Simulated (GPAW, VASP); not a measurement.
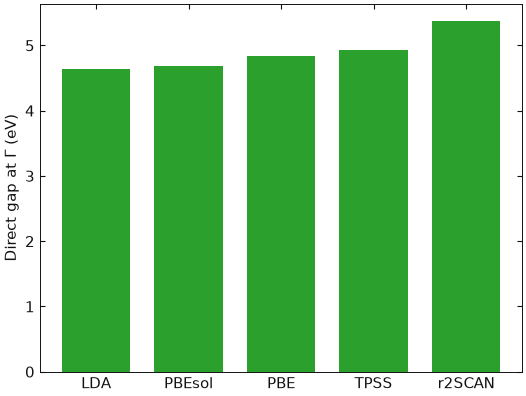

Direct gap at Γ, by several methods on one cell of HfO₂, space group P4_2/nmc (No. 137), 6 atoms in the cell; a = 3.558 Å, c = 5.172 Å (tetragonal axes). All runs are without spin-orbit coupling and carry no moments. The smallest gap is indirect or lies off these points.

Question: How do the methods rank at Γ?

Answer: From low to high: LDA 4.64, PBEsol 4.68, PBE 4.84, TPSS 4.93, r2SCAN 5.37 eV. Too close to rank are LDA against PBEsol (different potentials) and PBE against TPSS (different programs, potentials and meshes).

| method | program | Γ (eV) |
| --- | --- | --- |
| LDA | VASP | 4.64 |
| PBEsol | VASP | 4.68 |
| PBE | VASP | 4.84 |
| TPSS | GPAW | 4.93 |
| r2SCAN | VASP | 5.37 |

Settings. LDA: VASP PAW LDA potentials, release 64 (Hf_pv, O_s), 9×9×7 k mesh, 900 eV cutoff, Gaussian smearing of 0.05 eV (VASP 6.6.1). PBEsol: VASP PAW PBE potentials, release 64 (Hf, O), 9×9×7 k mesh, 900 eV cutoff, Gaussian smearing of 0.05 eV (VASP). PBE: VASP PAW PBE potentials, release 64 (Hf_pv, O), 11×11×8 k mesh, 800 eV cutoff, Gaussian smearing of 0.01 eV (VASP 6.6.1). TPSS: GPAW PAW data sets (gpaw-data 1.2.1), 7×7×5 k mesh, 800 eV cutoff, Fermi-Dirac smearing of 0.05 eV (GPAW 26.7.0). r2SCAN: VASP PAW PBE potentials, release 64 (Hf_pv, O), 8×8×6 k mesh, 520 eV cutoff, Gaussian smearing of 0.02 eV (VASP).

These are five of the 10 methods that were run on this cell. Runs that lie over 0.07 eV from the median of the programs for their method weren't drawn. The runs come from different programs and meshes, which adds differences of its own. Spin-orbit coupling is left out, which matters for Hf. LDA, GGA and most meta-GGA functionals understate gaps. The usual form of HfO2 is monoclinic. PBEsol, TPSS and r2SCAN: the PAW data sets were made with another functional. Over all k points computed the smallest gap is 4.55 eV in LDA, 4.60 eV in PBEsol, 4.76 eV in PBE, 4.85 eV in TPSS and 5.29 eV in r2SCAN, and a mesh with an odd division can miss a smaller one.

Wall times: TPSS single point in GPAW, 5.7 min on one thread. Between them, the runs used 1 to 2 threads or MPI ranks of various AMD EPYC and Intel Xeon processors. The times give a sense of scale, and aren't a controlled comparison. The hosts were shared with other jobs, which can slow a run.
